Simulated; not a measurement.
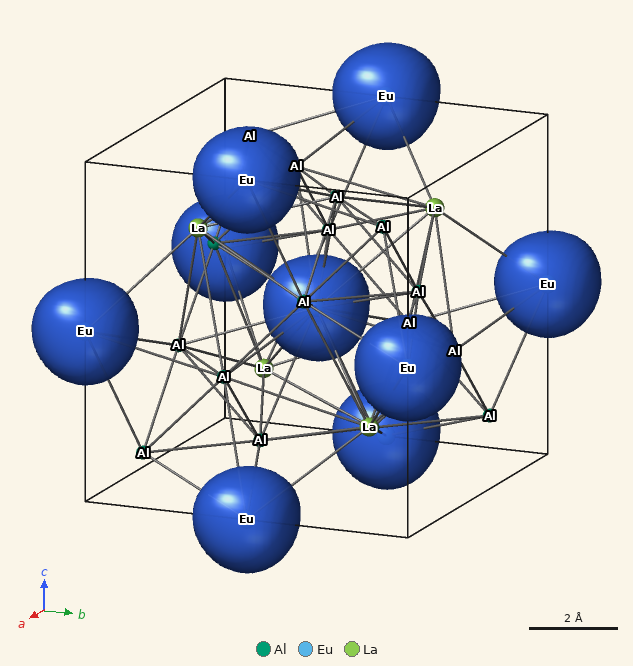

Figure 1: La4Eu3Al16 (cell with a defect). Isosurfaces of the spin density (up minus down) at +0.04 (blue) and −0.04 e/Å³ (red), seen slightly off an axis. Sticks mark near contacts.

No Hubbard U on the f states and no spin–orbit coupling; spin-polarised.

Method: DFT r2SCAN, scalar-relativistic, plane waves, PAW.

The density is the valence pseudo-density of a PAW calculation; it isn't the true density close to the nuclei.

Which atoms carry the moments, and with what signs?

Answer. The spin density sits on Eu: +6.9 μB (×3) in one cell of 23 atoms, with smaller moments on other sites: La (up to +0.07 μB): parallel moments (a ferromagnetic arrangement) in this solution. The cell of the calculation (23 atoms) carries 22.7 μB of net spin moment. Only one sign reaches the isovalue.

Timing: the r2SCAN relaxation behind this (23 atoms in its input) needed 11 min (wall time) on 8 threads of Arm Neoverse V1, with a peak memory of 4.6 GiB. The host was shared, and the program was a development build.
